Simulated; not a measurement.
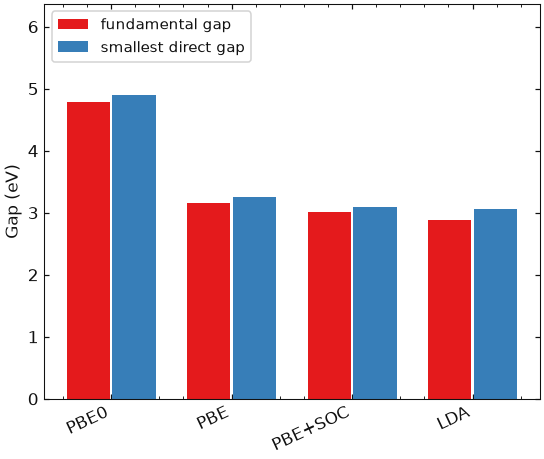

Gaps of SrHI, space group P4/nmm, 6 atoms in the cell, at several levels of theory on one cell (plane waves and PAW; edges over the mesh and the special points).

### How does the gap depend on the level, and does its kind change?

In rising order: LDA 2.89 eV, PBE+SOC 3.01 eV, PBE 3.15 eV and PBE0 4.79 eV. It is indirect at every level.

Timing: 4 timed runs behind this took 3.7 to 34 s of wall time each, on 2 threads of AMD EPYC 7R13 (Zen 3), plus one NVIDIA H100 GPU for 2 of the runs. Shared hosts; development build.
